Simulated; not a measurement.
Se: single-point calculation

Se (Im-3m, 1 atom in the cell), computed with DFT PBE, scalar-relativistic, plane waves, PAW, no spin polarisation.

The structure derives from a Materials Project entry. Figures and captions count atoms from 1; the log counts them from 0 in places.

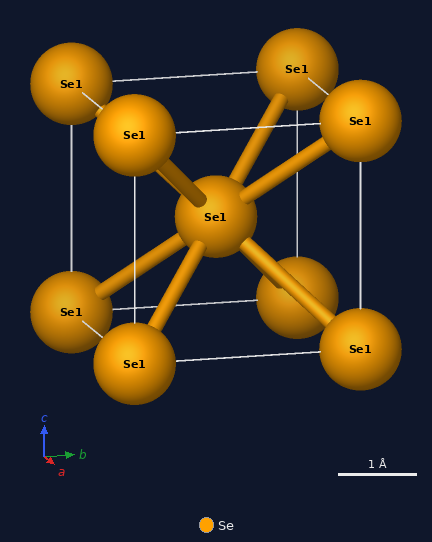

Figure 1. The input geometry (ball-and-stick view of the cell 2 times as large as that of the calculation, set on its symmetry axes, seen slightly off an axis; atoms are numbered from 1 in the order of the input).

**Input**
```yaml
crystal:
  lattice:
    - [-1.5120725749, 1.5120725749, 1.5120725749]
    - [1.5120725749, -1.5120725749, 1.5120725749]
    - [1.5120725749, 1.5120725749, -1.5120725749]
  atoms:
    - { symbol: Se, position: [0.0, 0.0, 0.0] }
basis:
  ecutwfc: 420
  ecutrho_ratio: 4
kpoints:
  mp_grid: { grid: [20, 20, 20] }
hamiltonian:
  xc: pbe
scf:
  occupations: { method: gaussian, width: 0.05 }
output:
  forces: true
  stress: true
  eigenvalues: true
```

Run as:
```bash
dft run input.yaml --threads 1 --pin off --max-ram 2560MiB --backend cpu --events-out ev --progress --plain --runs-dir out
```

**Output**
```
Engine: dft, aarch64-unknown-linux-gnu
Pseudopotentials: kind: paw
Pseudopotential: Se, paw, valence charge 16, recommended cutoff 420 eV (normal), Se.paw
Functional definition: PBE
  parameter kappa = 0.804
  parameter beta = 0.06672455060314922
  exchange = pbe_x(kappa = kappa, mu = beta*pi^2/3)
  correlation = pbe_c(beta = beta)
Crystal: 1 atoms, lattice volume = 13.829 Å³
Basis set: ecut = 420 eV, 249 PW (Γ), exchange–correlation on 36×36×36 points (8 copies of the dense FFT grid, shifted against one another)
Bands: 12, of which v1, the nominal top of the filled ones, is band 8 counted from 1 (7 counted from 0)
Symmetry: 48 space group operations
Space group: Im-3m (ITA 229), of the structure as read, at distance tolerance 2.4e-5 Å
k-points: 256 of 8000
Non-local potential: Se, projectors of the file, l = 0: 2, l = 1: 2, l = 2: 3, l = 3: 1
PAW form: soft (Blöchl's): semilocal exchange-correlation on the pseudo side does not see the compensation charge
PAW one-centre angular grid: Se, 590 points (default); XC on 64 Gauss nodes
Initial density: superposition of atomic densities (neutral atoms: chi_scale 0, normalization atom), corrected by the library's trained network
Initial wavefunctions: pseudopotential atomic-orbital guess
Functional: x = pbe(κ = 0.804, μ = 0.2195149727645171), c = pbe(β = 0.06672455060314922)
SCF iter   1: F=—  HF=-5467.529375 eV  |F-HF|=—  |Δ(HF+E_count)|=         —  Δρ=3.50e-3  dr2=6.45e-4  ethr=1.77e-3  ⟨swp⟩=5.9  Hψ=18413  notcnv=0
preconditioner: auto → none  [metal: Δε(μ)=0.027 eV  Ē_g=17.933 eV  σ=0.050 eV  W_gap=0.29  n_scr=0 (ndim 8)  ℏωp=24.5 eV  f_vac=0.000  D(μ)=0.84/eV (n_scr^D=12)]
SCF iter   2: F=—  HF=-5467.529427 eV  |F-HF|=—  |Δ(HF+E_count)|=   5.16e-5  Δρ=1.79e-3  dr2=1.73e-4  ethr=4.03e-6  ⟨swp⟩=1.7  Hψ=5802  notcnv=0
SCF iter   3: F=—  HF=-5467.529492 eV  |F-HF|=—  |Δ(HF+E_count)|=   6.55e-5  Δρ=2.86e-4  dr2=8.69e-6  ethr=1.08e-6  ⟨swp⟩=2.0  Hψ=4917  notcnv=0
SCF iter   4: F=—  HF=-5467.529471 eV  |F-HF|=—  |Δ(HF+E_count)|=   2.06e-5  Δρ=7.79e-5  dr2=7.27e-7  ethr=5.43e-8  ⟨swp⟩=2.0  Hψ=5040  notcnv=0
iter 5 did not close the SCF: its close was put off for the readings that it lacked (scf_convergence_deferred on its scf_iter line)
SCF iter   5: F=-5467.529470 eV  HF=-5467.529470 eV  |F-HF|=1.52e-8  |Δ(HF+E_count)|=   1.15e-6  Δρ=1.43e-5  dr2=1.77e-8  ethr=4.54e-9  ⟨swp⟩=2.0  Hψ=5060  notcnv=0
SCF iter   6: F=-5467.529470 eV  HF=-5467.529470 eV  |F-HF|=4.09e-11  |Δ(HF+E_count)|=   7.59e-9  Δρ=6.62e-7  dr2=6.02e-11  ethr=1.11e-10  ⟨swp⟩=3.1  Hψ=11452  notcnv=0
SCF 1 converged in 6 iterations: F = -5467.529470 eV  dr2 = 6.02e-11
  greatest PAW one-centre occupation: 1.000 electrons in one spin orbital (limit 2), on the Se atom at site 0 (counted from 0), in its partial waves of l = 2
```

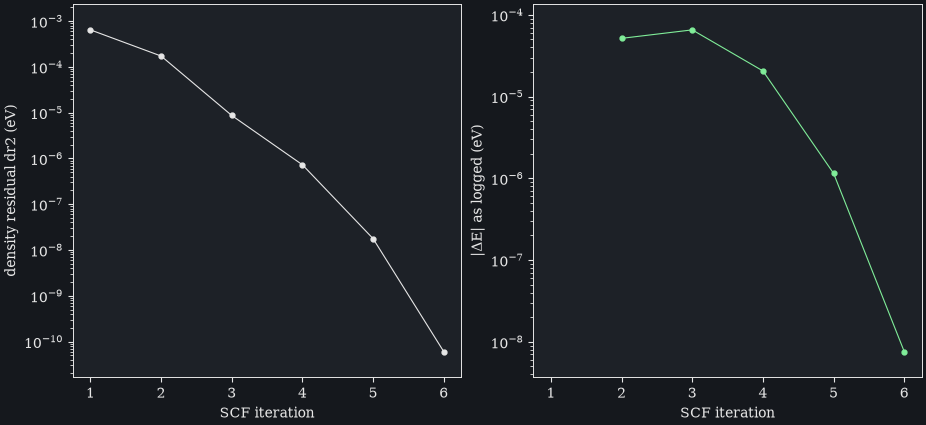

Figure 2. Convergence of the self-consistent field: density residual dr2 and size of the energy change against the SCF iteration. The residual falls at every step.

```
SCF converged after 6 iterations
Free energy (F): -5467.529470 eV
Harris-Foulkes:  -5467.529470 eV  (|F-HF|=4.09e-11)
Internal energy: -5467.528410 eV  (E = F + TS)
E sigma→0 (E₀):  -5467.528940 eV
Entropy (-TS):   -0.001060 eV (-1.060 meV/atom)
Fermi energy:    19.476094 eV
--- Per-component energies (eV) ---
  E_band       = -229.521120
  E_kinetic    = 125.433511
  E_local      = -1647.183891  (includes V_loc(G=0)·N_el)
  E_nonlocal   = -593.751650
  E_hartree    = 885.468513
  E_xc         = -107.519437
  E_vxc        = -102.660829  (∫ρ·V_xc dr)
  E_paw        = -1911.936480  (= ΣΔE_a)
  E_vpaw       = 217.704917  (= ΣTr[D̂ρ^β])
  E_aug_tail   = -0.000616  (compensation charges beyond the density's cutoff)
  E_ewald      = -2218.038361
  E_smearing   = -0.001060  (= −TS)
  E_closure    = -0.000000  (closes the sum)
  Σ components = -5467.529470   (vs F -5467.529470, Δ=0.00e0)
--- Forces (eV/Å), atoms counted from 1 ---
  atom   1  Se     0.00000000    -0.00000000     0.00000000
  max |Σ_I F_I| component: 2.79e-31 eV/Å
--- Stress (GPa, compression-positive) ---
       66.894409      -0.000000       0.000000
        0.000000      66.894409      -0.000000
        0.000000      -0.000000      66.894409
  P = ⅓ Tr σ = 66.8944 GPa (668.944 kbar)
--- Band table (eV; the first three rows and the last of 256) ---
  k-point 0: bands = ["-29.7545", "-29.7545", "-29.7545", "-29.7135", "-29.7135", "-1.0794", "24.9210", "24.9210", "24.9210", "32.9942", "32.9942", "32.9942"]
  k-point 1: bands = ["-29.7548", "-29.7539", "-29.7528", "-29.7138", "-29.7136", "-1.0008", "24.3676", "24.6648", "24.8677", "32.5824", "32.8099", "33.3990"]
  k-point 2: bands = ["-29.7557", "-29.7521", "-29.7477", "-29.7149", "-29.7138", "-0.7652", "22.9444", "24.0222", "24.7118", "31.7058", "31.9816", "34.4885"]
  k-point 255: bands = ["-29.7569", "-29.7569", "-29.6893", "-29.6893", "-29.6893", "10.3663", "14.3954", "14.3954", "14.3954", "21.3684", "21.3684", "47.5733"]
```

**Summary**

```json
{"quantity": "outcome", "value": "converged"}
{"quantity": "space group (tolerance 0.01 Å)", "value": "Im-3m (229)"}
{"quantity": "electrons treated", "value": "16"}
{"quantity": "free energy", "value": "−5467.5295 eV"}
{"quantity": "Fermi energy", "value": "19.476 eV"}
{"quantity": "gap on the k-point mesh", "value": "none (metallic)"}
{"quantity": "pressure", "value": "66.89 GPa"}
{"quantity": "largest force (length of the vector)", "value": "under 0.001 eV/Å"}
{"quantity": "hardware", "value": "1 thread of Arm Neoverse V1, 24 GiB of memory available, shared host"}
{"quantity": "wall time", "value": "2.7 s"}
{"quantity": "peak memory", "value": "0.31 GiB"}
```

The cell is under a pressure of 67 GPa at this level, so it is not at its volume of zero pressure.
